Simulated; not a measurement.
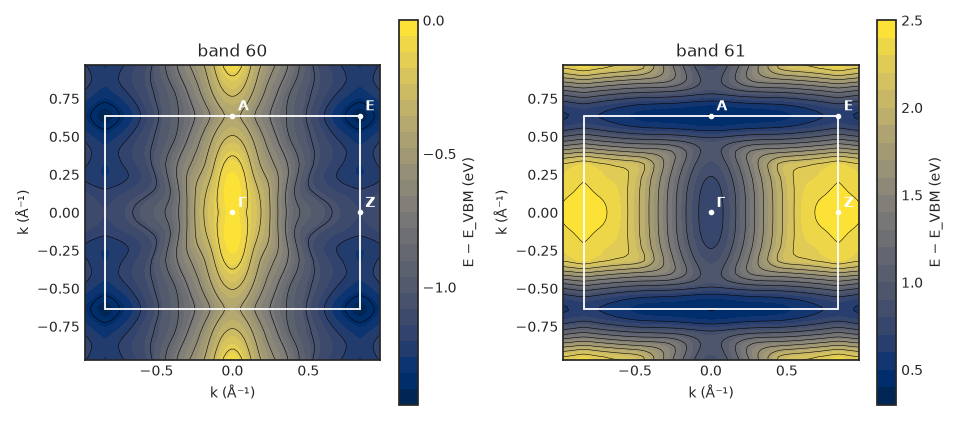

Two bands of ZrSe3 (P2_1/m) over the plane through Γ, Z and A: the highest mostly filled and the lowest mostly empty one.

Level of theory: DFT PBE, scalar-relativistic, plane waves, PAW; levels and slopes on a dense k mesh at the converged density. No spin polarisation. Mesh 16×22×10, interpolated with the band slopes. The geometry was not relaxed (residual pressure 3 GPa, largest force 0.4 eV/Å).

Give both levels and their distance at the named points.

Answer.
```
point  lower band (eV)  upper band (eV)  distance (eV)
    Γ             0.00             0.73           0.73
    Z            −1.14             2.47           3.61
    A            −0.42             0.40           0.81
    E            −1.40             0.63           2.03
```

Where are the band edges of the whole zone?

Answer. The valence band has two equivalent maxima on the Y–Γ line, principal masses 0.19, 1.85 and 3.00 mₑ; the conduction band has two equivalent minima on the C–Y line, principal masses 0.13, 1.48 and 5.28 mₑ. The gap is indirect, 0.37 eV at this level of theory (semilocal functionals give gaps that are too small, and can reorder valleys that lie close). Another valley lies within 0.05 eV of an edge.

Spin-orbit coupling, left out here, can change the gap, its kind, the place of the band edges and the masses, since the compound holds Zr and Se.

Cost: the run behind this (8 atoms in its input) took 2.5 min on 2 threads of Intel Xeon 6975P-C (Granite Rapids), with a peak memory of 4.8 GiB. Launch command: `dft run input.yaml --threads 2 --pin off --max-ram 5120MiB --backend cpu --events-out ev --progress --plain --runs-dir out`. The host was shared, so the time is rough. The program was a development build.
